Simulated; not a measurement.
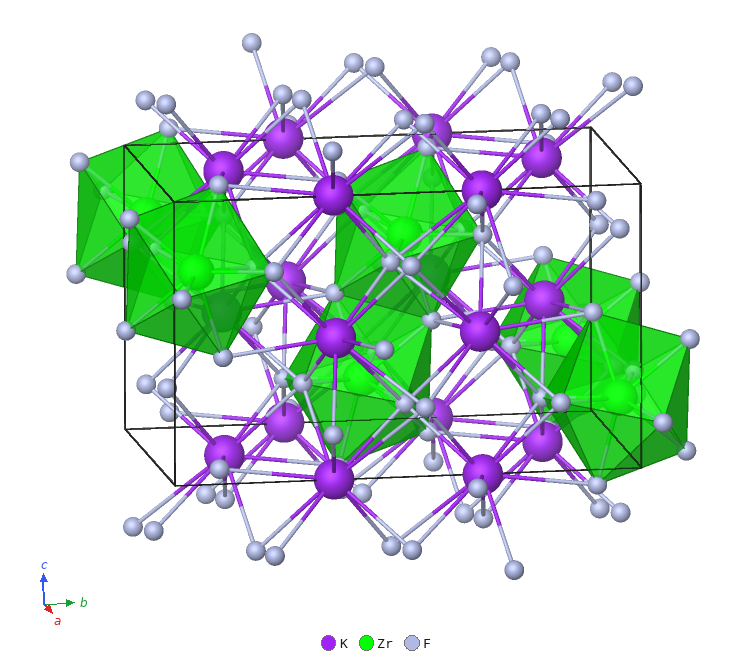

We look at a polyhedral model of the crystal slightly off an axis. The parallelepiped is the conventional unit cell. Some atoms of the next cells are drawn as well.

K2ZrF6, space group C2/c (No. 15), a = 6.552 Å, b = 11.375 Å, c = 6.934 Å, α = 90.00°, β = 90.98°, γ = 90.00°. It goes back to a structure listed in the Materials Project. Earlier steps of the study, as a rule a relaxation of our own, may have changed the cell and positions, so they can lie some per cent off the listed ones. It was run through an electronic-structure code as a DFT input.

This one geometry was computed with an electronic-structure code (DFT, plane waves, PAW) at five levels of theory: PBE0, PBE, PBE with spin-orbit coupling, HSE06 and r2SCAN. It was relaxed beforehand with r2SCAN.

Question: Which level gives the highest pressure at this volume, and what does that say about its equilibrium volume?

Answer: Highest: PBE (3.4 GPa) and PBE with spin-orbit coupling (3.4 GPa), which points to the largest equilibrium volume. Lowest, with the smallest volume: PBE0 (0.5 GPa), HSE06 (0.5 GPa) and r2SCAN (0.0 GPa). Levels within 0.5 GPa of each other can't be told apart.

Question: How does the band gap change with the level of theory?

Answer: PBE with spin-orbit coupling: a gap of 5.83 eV, indirect; PBE: a gap of 5.83 eV, indirect; r2SCAN: a gap of 6.42 eV, indirect; HSE06: a gap of 8.00 eV, indirect; PBE0: a gap of 8.79 eV, indirect.

Question: Collect the results in a table.

Answer:
| level | cutoff (eV) | k-mesh of the run's cell | gap (eV) | pressure (GPa) |
| --- | --- | --- | --- | --- |
| PBE0 | 420 | 4×4×2 | 8.79 | 0.5 |
| PBE | 420 | 4×4×4 | 5.83 | 3.4 |
| PBE with spin-orbit coupling | 420 | 4×4×4 | 5.83 | 3.4 |
| HSE06 | 420 | 4×4×2 | 8.00 | 0.5 |
| r2SCAN | 500 | 4×4×4 | 6.42 | 0.0 |

Gaps are taken on the k-mesh, the band path or extra points of each run.

Time and hardware: 5 timed runs behind this (inputs of 18 atoms) needed 3.7 to 47 s of wall time each (median 4.4 s), on one NVIDIA H100 GPU, with 4 threads of AMD EPYC 7R13 (Zen 3). For example: r2SCAN single point, 3.8 s; PBE band structure, 4.4 s; HSE06 single point, 43 s; PBE0 single point, 47 s. This isn't a like-for-like benchmark. The hosts were shared, and the program was a development build.
